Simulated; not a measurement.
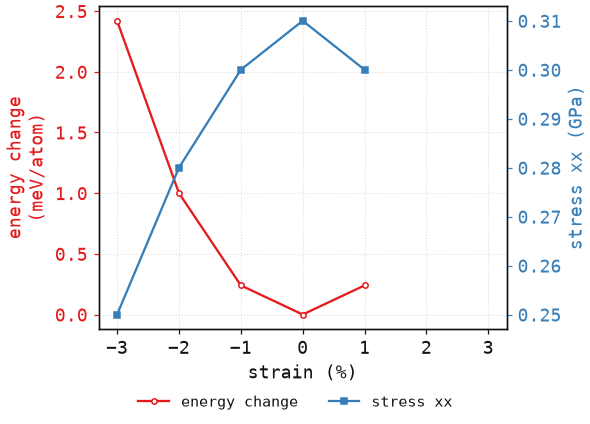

The plot gives the computed energy change and stress xx against strain for ZnCu, space group P4/mmm (No. 123).

Starting cell:
```xyz
2
Lattice="2.7539 0.0000 0.0000 0.0000 2.7539 0.0000 0.0000 0.0000 3.4341" Properties=species:S:1:pos:R:3 pbc="T T T"
Zn    1.3769    1.3769    1.7170
Cu    0.0000    0.0000    0.0000
```

Method: energy, stress and cell of a relaxed crystal along a series of strains, atoms and what the cell freedom names relaxed within the symmetry; stress is positive in compression; plane waves with PAW datasets, Γ-centred k mesh; energies extrapolated to zero smearing. Level: PBE, no spin polarisation.

| setting | value |
| --- | --- |
| wave cutoff | 420 eV |
| k mesh | 16×16×12 |
| occupations | Gaussian |
| smearing width | 0.1 eV |
| strain kind | shear ca |
| cell freedom | cell held, c moved along a by strain times its height |

The points at strain 2 % and 3 % are left out of the plot. What values does the calculation give there?

```csv
strain (%),energy change (meV/atom),stress xx (GPa)
2,1.00,0.28
3,2.42,0.25
```

Limits of the calculation: given cell holds a small stress on this mesh.

Run times: 7 timed runs behind this (PBE single point; inputs of 2 atoms) needed 7.5 to 18 s of wall time each (median 15 s), on one thread (processor not recorded). The program was a development build.
